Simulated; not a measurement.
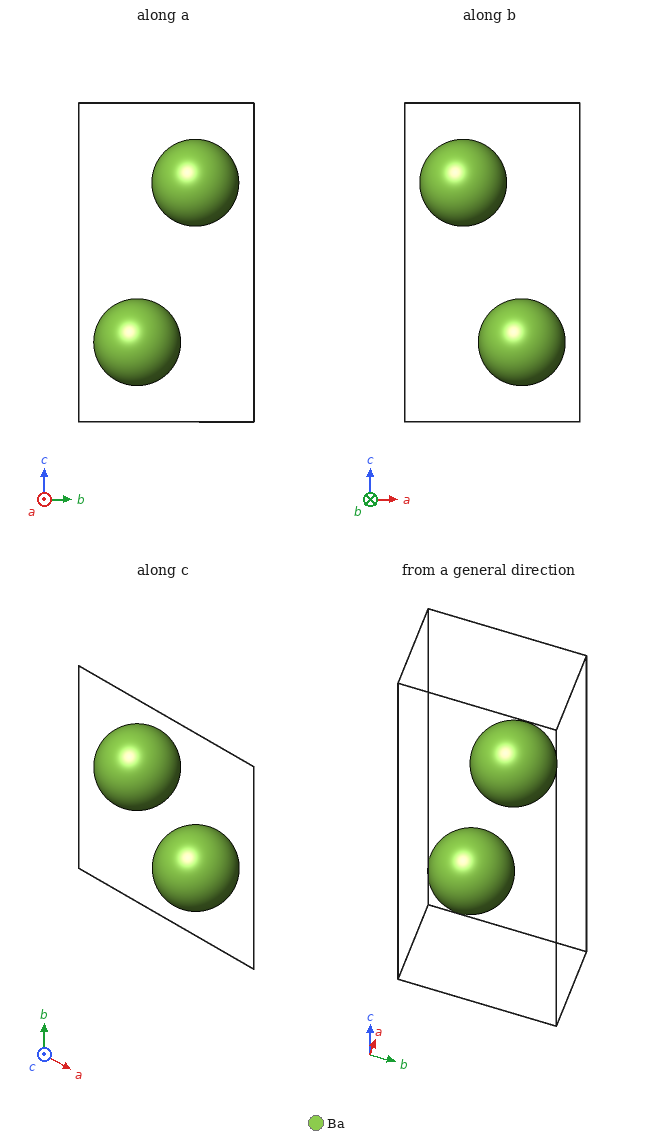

We look at a spheres-only model of the crystal along the a axis, along the b axis, along the c axis and from a general direction. The frame is the unit cell; atoms at its boundary are shown with their periodic copies.

The box has a = 4.579 Å, b = 4.584 Å, c = 7.221 Å, α = 90.00°, β = 90.00°, γ = 119.97°.

Q: How many atoms does the cell contain?

A: 2 (barium), counting shared atoms by their share.

Q: From which higher-symmetry structure does this one deviate slightly?

A: Strictly the space group is Cmcm (No. 63, within 0.01 Å). It is a distorted form of a primitive hexagonal structure, space group P6_3/mmc (No. 194) within 0.25 Å: hexagonal close-packed (Mg type).

It goes back to a structure listed in the Materials Project. The cell was then strained or its atoms displaced on purpose. A calculation with the program used it as input.

Timing: the run behind this (2 atoms in its input) needed 20 s on one thread (processor not recorded). Command: `dft run input.yaml --threads 1 --pin off --max-ram 2048MiB --backend cpu --events-out ev --progress --plain --runs-dir out`. The program was a development build.
